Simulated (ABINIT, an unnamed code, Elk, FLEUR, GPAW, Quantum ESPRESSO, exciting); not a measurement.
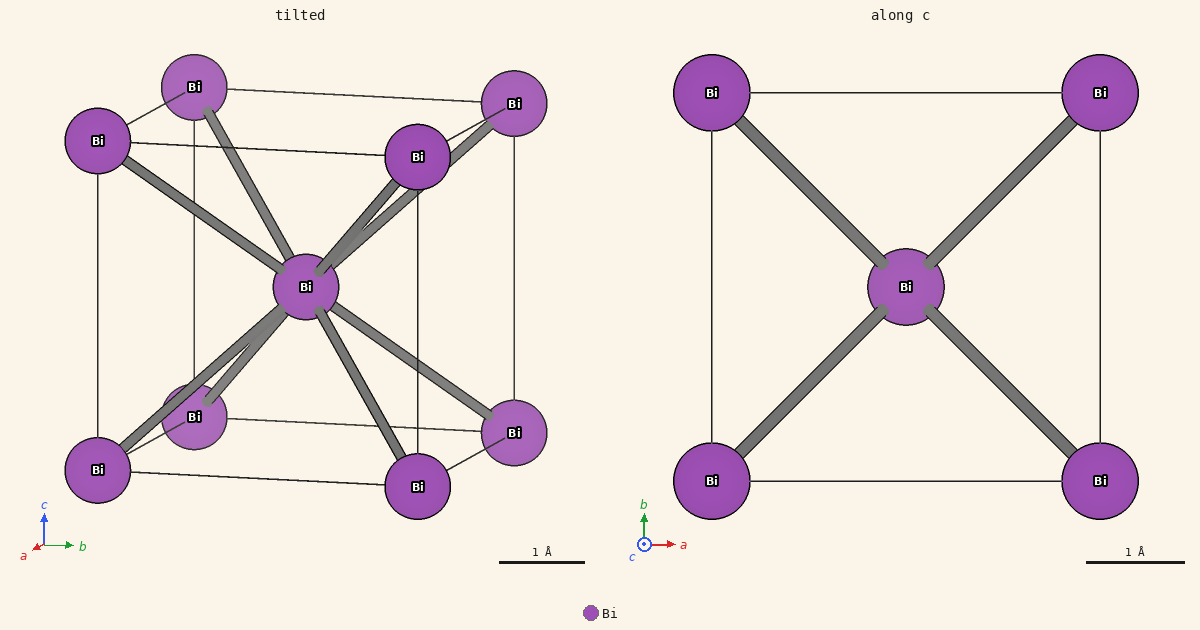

Bi, body-centred cubic (W type), space group Im-3m (No. 229), a = 3.963 Å, b = 3.963 Å, c = 3.963 Å, α = 90.00°, β = 90.00°, γ = 90.00° (31.12 Å³/atom). A ball-and-stick rendering, viewed slightly off an axis and along the c axis. Thin lines show the conventional unit cell, with boundary atoms drawn in all their periodic places. The cell is a structure listed in the Materials Project. This isn't the form of Bi at room conditions, which is rhombohedral.

The cell was scaled uniformly, at fixed shape and fractional positions, in eight programs or potential sets. Alike in all runs: functional PBE; k mesh 9 × 9 × 9 on the run's cell of 1 atom; occupations fermi-dirac, width 0.05 eV; no spin polarisation; no spin-orbit coupling.

Energies from GPAW (PAW data 1.2.1):

| volume (Å³/atom) | E − E(lowest point) (meV/atom) |
| --- | --- |
| 29.250 | 31.73 |
| 29.872 | 16.30 |
| 30.495 | 6.16 |
| 31.117 | 0.88 |
| 31.739 | 0.00 |
| 32.362 | 3.07 |
| 32.984 | 9.65 |

> Fit a third-order Birch-Murnaghan equation of state to these points.

V0 = 31.56 Å³/atom (a0 = 3.982 Å), B0 = 53.0 GPa and B0′ = 4.1. V0 lies 1.4 % above the volume of the cell as given.

The same fit in all programs:

| program | V0 (Å³/atom) | a0 (Å) | B0 (GPa) | B0′ |
| --- | --- | --- | --- | --- |
| GPAW (PAW data 1.2.1) | 31.56 | 3.982 | 53.0 | 4.1 |
| unnamed code (unnamed-code PAW soft_1) | 31.62 | 3.984 | 52.7 | 4.5 |
| FLEUR (all-electron) | 31.65 | 3.985 | 52.5 | 4.6 |
| Quantum ESPRESSO (SSSP 1.3 efficiency) | 31.57 | 3.982 | 52.8 | 4.6 |
| Elk (all-electron) | 31.66 | 3.986 | 52.8 | 4.5 |
| exciting (all-electron) | 31.62 | 3.984 | 53.6 | 3.9 |
| ABINIT (JTH PAW PBE v2.0) | 31.62 | 3.984 | 52.7 | 4.6 |
| unnamed-code LAPW (all-electron) | ? | ? | ? | ? |

> What does unnamed-code LAPW (all-electron) give?

V0 = 31.62 Å³/atom, a0 = 3.984 Å, B0 = 52.7 GPa and B0′ = 4.5. The other rows span 31.56 to 31.66 Å³/atom and 52.5 to 53.6 GPa.

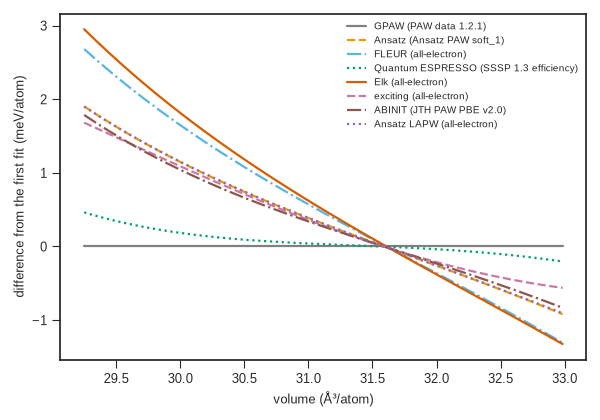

Each fitted curve, counted from its own minimum, less that of GPAW (PAW data 1.2.1). With one functional throughout, the spread comes from potentials, basis sets and numerical settings; B0′ is uncertain by a few tenths over so narrow a range.

Caveat: spin-orbit coupling matters for Bi, in volumes and forces too.

Wall-clock times, where recorded: PBE equation of state in the unnamed code (2 runs), 5.4 to 31 s each on one thread. They ran on various Arm Neoverse and Intel Xeon processors. Each time covers all that its run computed. The hosts were shared, so the times are rough. The unnamed code was a development build. The version of Quantum ESPRESSO was 7.5.
